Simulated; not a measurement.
Consider TiNCl.

Space group Pmmn; not relaxed (largest force 0.6 eV/Å).

```yaml
crystal:
  lattice:
    - [3.25800, 0.00000, 0.00000]
    - [0.00000, 3.93700, 0.00000]
    - [0.00000, 0.00000, 7.80300]
  atoms:
    - { symbol: Ti, position: [0.00000, 0.50000, 0.10000] }
    - { symbol: Ti, position: [0.50000, 0.00000, 0.90000] }
    - { symbol: N, position: [0.50000, 0.50000, 0.95000] }
    - { symbol: N, position: [0.00000, 0.00000, 0.05000] }
    - { symbol: Cl, position: [0.50000, 0.50000, 0.33000] }
    - { symbol: Cl, position: [0.00000, 0.00000, 0.67000] }
```

These are results of DFT r2SCAN, scalar-relativistic, plane waves, PAW, not measurements.

Q: Which states lie at the band edges, or at the Fermi level if it is a metal?

A: It is gapped, with a Kohn–Sham gap of 0.89 eV on the k-point mesh. The top of the valence band: N 2p (80 %) and Ti 3d (20 %) by Löwdin projection on a minimal orbital set; in space N about 90 %, Ti about 10 % and Cl little. The bottom of the conduction band: Ti 3d (85 %) and N 2p (10 %) by Löwdin projection on a minimal orbital set; in space Ti about 65 %, N about 25 % and Cl about 10 %. The two measures disagree here: the projection uses a minimal set of atomic orbitals, while the spatial cells share out diffuse density by volume.

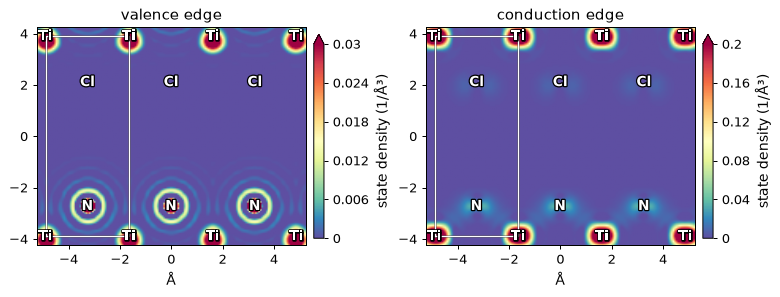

Computed densities of these states (windows −0.6 to 0.0 eV and +0.9 to +1.5 eV about the valence-band maximum) on the (010) plane of the conventional cell.

Core electrons are frozen (PAW), so the fields are smoothed inside the atomic spheres.

The run took 9.1 s on 2 threads of Intel(R) Xeon(R) Processor @ 2.70GHz (shared host), peak memory 0.66 GiB.
